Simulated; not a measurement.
# Na$_{2}$S: a failed or faulty run and its cure

System: Na$_{2}$S (3 atoms in the cell).
Method of run A: DFT, PBEsol, plane waves, PAW.

The structure derives from an entry of the Crystallography Open Database. Text and figures count atoms from 1; the logs count them from 0 in places.

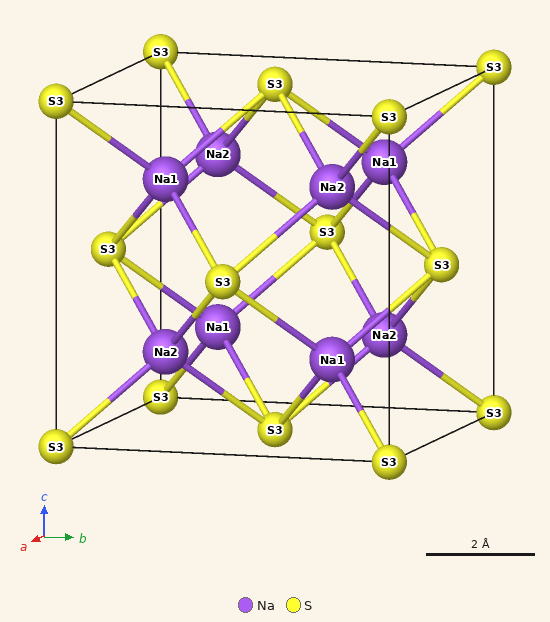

The structure as given in the input (ball-and-stick view of the cell 4 times as large as that of the calculation, set on its symmetry axes, seen slightly off an axis; atoms are numbered from 1 in the order of the input). An atom can appear more than once, as a periodic image. Near neighbours in the periodic cell (some may lie outside the picture): Na has 4 S at 2.82 Å; S has 8 Na at 2.82 Å.

Input, run A:
```yaml
crystal:
  lattice:
    - [0.0, 3.25062231275, 3.25062231275]
    - [3.25062231275, 0.0, 3.25062231275]
    - [3.25062231275, 3.25062231275, 0.0]
  atoms:
    - { symbol: Na, position: [0.25, 0.25, 0.25] }
    - { symbol: Na, position: [0.75, 0.75, 0.75] }
    - { symbol: S, position: [0.0, 0.0, 0.0] }
kpoints:
  mp_grid: { grid: [6, 6, 6] }
scf:
  occupations: { method: fixed }
  max_iter: 60
hamiltonian:
  xc: pbesol
  pseudopotentials: { kind: paw }
output:
  forces: true
  stress: true
  eigenvalues: true
  eigenstates:
    nscf_kmesh: { grid: [10, 10, 10] }
    de_dk: true
    e_range: [-9, 12.42812059053]
  optics:
    e_range: [0, 20]
    de: 0.2
    sigma: 0.1
    bands: { spectra_wanted_up_to: 20 }
    nscf_kmesh: { grid: [10, 10, 10] }
checkpoint:
  write: ck
  write_wavefunctions: false
basis:
  ecutwfc: "520 ev"
```

Command:
```bash
dft run input.yaml --threads 2 --pin off --max-ram 6144MiB --backend cpu --events-out ev --progress --plain --runs-dir out
```

Hardware: 2 threads of AMD EPYC (Zen 5), 32 GiB of memory available, shared host.

Output (run A):
```
Error: YAML parse error: error: line 36 column 12: unknown unit factor `ev` — a unit is read by its exact case: `eV` is a unit here, `ev` is not
  --> <input>:36:12
   |
34 |   write_wavefunctions: false
35 | basis:
36 |   ecutwfc: "520 ev"
   |            ^ unknown unit factor `ev` — a unit is read by its exact case: `eV` is a unit here, `ev` is not
```

What went wrong, and how is the input to be mended?

The input was spoiled on purpose: a cutoff in the wrong unit (`basis.ecutwfc`). The program refused the input: “YAML parse error: error: line 36 column 12: unknown unit factor `ev` — a unit is read by its exact case: `eV` is a unit here, `ev` is not --> <input>:36:12 | 34 | write_wavefunctions: false 35 | basis: 36 | ecutwfc: "520 ev" | ^ unknown unit factor `ev` — a unit is read by its exact case: `eV` is a unit here, `ev` is not”

A run of the same system that converges differs from this input as follows (lines with − go, lines with + come):
```diff
-  max_iter: 60
-basis:
-  ecutwfc: "520 ev"
```

Output, shortened to warnings, some set-up lines, iterations and results (run B):
```
Basis set: ecut = 420 eV, 1363 PW (Γ), exchange–correlation on 64×64×64 points (8 copies of the dense FFT grid, shifted against one another)
Symmetry: 48 space group operations
k-points: 16 of 216
Initial density: superposition of atomic densities (neutral atoms: chi_scale 0, normalization atom), corrected by the library's trained network
[...]
SCF iter   1: F=—  HF=-3839.852439 eV  |F-HF|=—  |Δ(HF+E_count)|=         —  Δρ=3.45e-3  dr2=1.22e-2  ethr=1.77e-3  ⟨swp⟩=4.6  Hψ=1074  notcnv=0  defer=25
SCF iter   2: F=—  HF=-3839.845793 eV  |F-HF|=—  |Δ(HF+E_count)|=   6.65e-3  Δρ=8.46e-4  dr2=4.13e-4  ethr=5.09e-5  ⟨swp⟩=2.0  Hψ=480  notcnv=0  defer=30
SCF iter   3: F=—  HF=-3839.845762 eV  |F-HF|=—  |Δ(HF+E_count)|=   3.15e-5  Δρ=2.84e-4  dr2=3.81e-5  ethr=1.72e-6  ⟨swp⟩=2.3  Hψ=445  notcnv=0  defer=30
SCF iter   4: F=—  HF=-3839.845710 eV  |F-HF|=—  |Δ(HF+E_count)|=   5.16e-5  Δρ=6.20e-5  dr2=2.56e-6  ethr=1.59e-7  ⟨swp⟩=2.7  Hψ=398  notcnv=0  defer=1
SCF iter   5: F=—  HF=-3839.845704 eV  |F-HF|=—  |Δ(HF+E_count)|=   6.60e-6  Δρ=5.30e-6  dr2=1.25e-8  ethr=1.07e-8  ⟨swp⟩=2.0  Hψ=418  notcnv=0
SCF iter   6: F=—  HF=-3839.845704 eV  |F-HF|=—  |Δ(HF+E_count)|=   3.17e-8  Δρ=1.04e-6  dr2=1.03e-9  ethr=5.21e-11  ⟨swp⟩=2.2  Hψ=448  notcnv=0
SCF iter   7: F=—  HF=-3839.845704 eV  |F-HF|=—  |Δ(HF+E_count)|=  1.67e-10  Δρ=5.15e-7  dr2=3.80e-10  ethr=4.28e-12  ⟨swp⟩=2.0  Hψ=320  notcnv=0
SCF iter   8: F=-3839.845704 eV  HF=-3839.845704 eV  |F-HF|=3.64e-12  |Δ(HF+E_count)|=  1.10e-10  Δρ=6.45e-8  dr2=5.58e-12  ethr=1.00e-12  ⟨swp⟩=5.1  Hψ=1316  notcnv=0
SCF 1 converged in 8 iterations: F = -3839.845704 eV  dr2 = 5.58e-12
NSCF: frozen V_eff on 47 k-points
Optics k sum: 0 of 47 k-points
Optics k sum: 3 of 47 k-points
Optics k sum: 5 of 47 k-points
Optics k sum: 8 of 47 k-points
Optics k sum: 10 of 47 k-points
Optics k sum: 12 of 47 k-points
Optics k sum: 15 of 47 k-points
Optics k sum: 17 of 47 k-points
Optics k sum: 19 of 47 k-points
Optics k sum: 22 of 47 k-points
Optics k sum: 24 of 47 k-points
Optics k sum: 26 of 47 k-points
Optics k sum: 29 of 47 k-points
Optics k sum: 31 of 47 k-points
Optics k sum: 33 of 47 k-points
Optics k sum: 36 of 47 k-points
Optics k sum: 38 of 47 k-points
Optics k sum: 40 of 47 k-points
Optics k sum: 43 of 47 k-points
Optics k sum: 45 of 47 k-points
Optics k sum: 47 of 47 k-points
Optics k sum: 0 of 47 k-points
Optics k sum: 3 of 47 k-points
Optics k sum: 5 of 47 k-points
Optics k sum: 8 of 47 k-points
Optics k sum: 10 of 47 k-points
Optics k sum: 12 of 47 k-points
Optics k sum: 15 of 47 k-points
Optics k sum: 17 of 47 k-points
Optics k sum: 19 of 47 k-points
Optics k sum: 22 of 47 k-points
Optics k sum: 24 of 47 k-points
Optics k sum: 26 of 47 k-points
Optics k sum: 29 of 47 k-points
Optics k sum: 31 of 47 k-points
Optics k sum: 33 of 47 k-points
Optics k sum: 36 of 47 k-points
Optics k sum: 38 of 47 k-points
Optics k sum: 40 of 47 k-points
Optics k sum: 43 of 47 k-points
Optics k sum: 45 of 47 k-points
Optics k sum: 47 of 47 k-points
NSCF: frozen V_eff on 1 k-points
NSCF: frozen V_eff on 1 k-points
NSCF: frozen V_eff on 47 k-points
[...]
```

The two runs side by side:

| quantity | run A | run B |
| --- | --- | --- |
| outcome | refused | converged |
| free energy per atom (eV) | – | −1279.9486 |
| gap on the mesh (eV) | – | 2.43 |
| pressure (GPa) | – | 0.01 |
| volume per atom (Å³) | – | 22.90 |
| largest force (eV/Å) | – | 0.000 |
| irreducible k-points | – | 16 |
| plane waves at Γ | – | 1363 |
